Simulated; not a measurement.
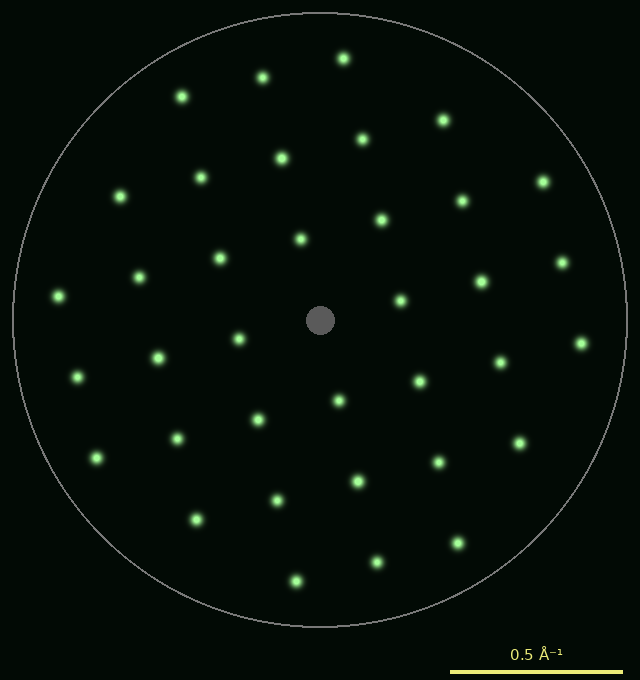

Simulated LEED pattern at 180 eV and normal incidence, from the upper face of a slab model. Spot positions follow from the surface net; brightness is a rough single-scattering estimate from the outer layers, good only for telling present from absent.

Question: Find the real-space surface cell from the pattern.

Answer: The spots form a square reciprocal net with shortest vectors 0.241 and 0.241 Å⁻¹ at 90.0°. The primitive real-space mesh has edges 4.14 and 4.14 Å at 90.0° (or its supplement) and area 17.1 Å².

The slab has composition KTi4Al2C (8 atoms a cell, 7.3 Å thick). Structure: coordinates from a relaxation in a fixed cell under constraints with the program, DFT PBEsol, scalar-relativistic, plane waves, PAW.

Timing: the PBEsol relaxation behind this (8 atoms in its input) took 2.2 min on one thread (processor not recorded). The program was a development build.
